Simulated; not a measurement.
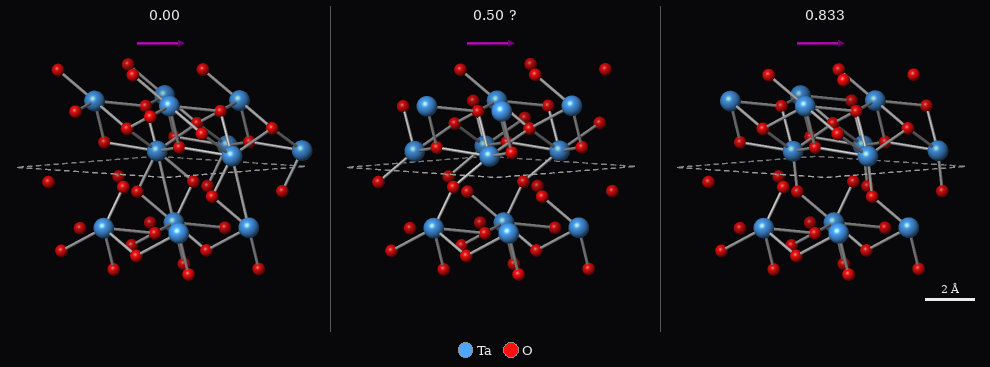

A scan of crystalline Ta$_{2}$O$_{5}$ (C2): the crystal above a cut along the (0 0 1) plane of the conventional cell (between a plane of O below and one of O/Ta above, 1.29 Å apart) is slid rigidly by fractions of an in-plane lattice vector 6.03 Å long (a generalised stacking fault). One cut stands in each cell, which starts 10.2 Å high; nothing is relaxed, and the dashed outline marks the cut, the arrow on top the direction of slip. Style: ball-and-stick. Shown: the layers on both sides of the cut, from the side, nearly along the cut plane.

Method: DFT r2SCAN, scalar-relativistic, plane waves, PAW. (plane-wave cutoff 500 eV; k-point mesh 6 × 6 × 3; occupations gaussian; smearing width 0.05 eV; no spin polarisation). Energies (free energies at the smearing named) are counted from the relaxed crystal.

```
slip (fraction of the lattice vector)  γ (mJ/m²)
                               0.0000          0
                               0.1667      10209
                               0.3333      10457
                               0.5000          ?
                               0.6667       4518
                               0.8333       2243
```

### Fill in the missing row.

A straight line between the two neighbours gives 7487 mJ/m². A cubic through the four nearest rows (0.1667, 0.3333, 0.6667, 0.8333) gives, with Lagrange weights, (−0.1668)(10209) + (0.6668)(10457) + (0.6668)(4518) + (−0.1668)(2243) = 7908 mJ/m². The calculation gives 4351 mJ/m², so the cubic is 3557 mJ/m² too high and the straight line 3136 mJ/m² too high, as the curve bends upwards here. The cubic misses by much of the step between rows, so the curve changes faster here than four points can follow.

The whole profile:

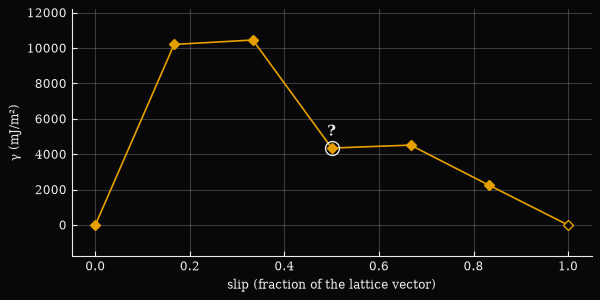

Timing: 6 of the runs behind this (r2SCAN single point; inputs of 14 atoms) needed 28 to 55 s of wall time each (median 54 s), on 2 threads of Arm Neoverse V2. Launch command: `dft run input.yaml --threads 2 --pin off --max-ram 5120MiB --backend cpu --events-out ev --progress --plain --runs-dir out`. The hosts were shared, so the times are rough. The program was a development build.
